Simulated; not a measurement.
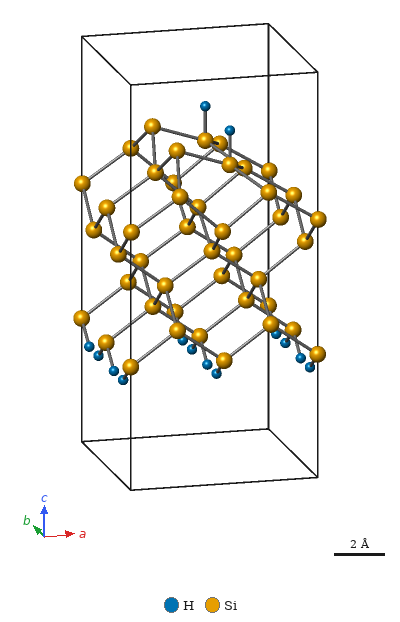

*The input geometry (ball-and-stick view of the 1 × 2 repeat of the cell, with the vacuum cut short, seen slightly off an axis). An atom can appear more than once, as a periodic image.*

**Run report: Si14H5, geometry relaxation (part 1 of 5)**

Si14H5 (slab, 19 atoms in the cell), computed with DFT RPBE, scalar-relativistic, plane waves, PAW, spin-polarised.

The structure derives from an entry of the Crystallography Open Database. The input holds or restrains some coordinates. Forces given for the steps count only the free coordinates.

Output
```
Engine: dft, x86_64-unknown-linux-gnu
Pseudopotentials: kind: paw
Pseudopotential: H, paw, valence charge 1, recommended cutoff 420 eV (normal), H.paw
Pseudopotential: Si, paw, valence charge 4, recommended cutoff 420 eV (normal), Si.paw
Functional definition: RPBE
  parameter kappa = 0.804
  parameter beta = 0.06672455060314922
  exchange = rpbe_x(kappa = kappa, mu = beta*pi^2/3)
  correlation = pbe_c(beta = beta)
Crystal: 19 atoms, lattice volume = 854.052 Å³
Basis set: ecut = 420 eV, 16777 PW (Γ), exchange–correlation on 108×54×384 points (8 copies of the dense FFT grid, shifted against one another)
Bands: 50, of which v1, the nominal top of the filled ones, is band 31 counted from 1 (30 counted from 0)
Symmetry: 2 space group operations
k-points: 12 of 28 (time reversal used)
Non-local potential: H, projectors of the file, l = 0: 2, l = 1: 1
Non-local potential: Si, projectors of the file, l = 0: 2, l = 1: 2, l = 2: 2
PAW form: soft (Blöchl's): semilocal exchange-correlation on the pseudo side does not see the compensation charge
PAW frozen core: Si, regenerated for the run's functional, and the local potential with it (the file was generated under x = pbe(κ = 0.804, μ = 0.2195149727645171), c = pbe(β = 0.06672455060314922))
PAW one-centre angular grid: H, 110 points (default); XC on 64 Gauss nodes
PAW one-centre angular grid: Si, 110 points (default); XC on 64 Gauss nodes
Initial density: superposition of atomic densities (neutral atoms: chi_scale 0, normalization atom)
Starting moments: Σ|m| = 1 μB on 1 of 19 sites
Initial wavefunctions: pseudopotential atomic-orbital guess
Functional: x = rpbe, c = pbe(β = 0.06672455060314922)
```

Timing: the RPBE relaxation behind this (19 atoms in its input) needed 12 min of wall time on 2 threads of Intel Xeon Platinum 8488C (Sapphire Rapids), with a peak memory of 1.5 GiB. The command was `dft run input.yaml --threads 2 --pin off --max-ram 5120MiB --backend cpu --events-out ev --progress --plain --runs-dir out`. The host was shared, and the program was a development build.
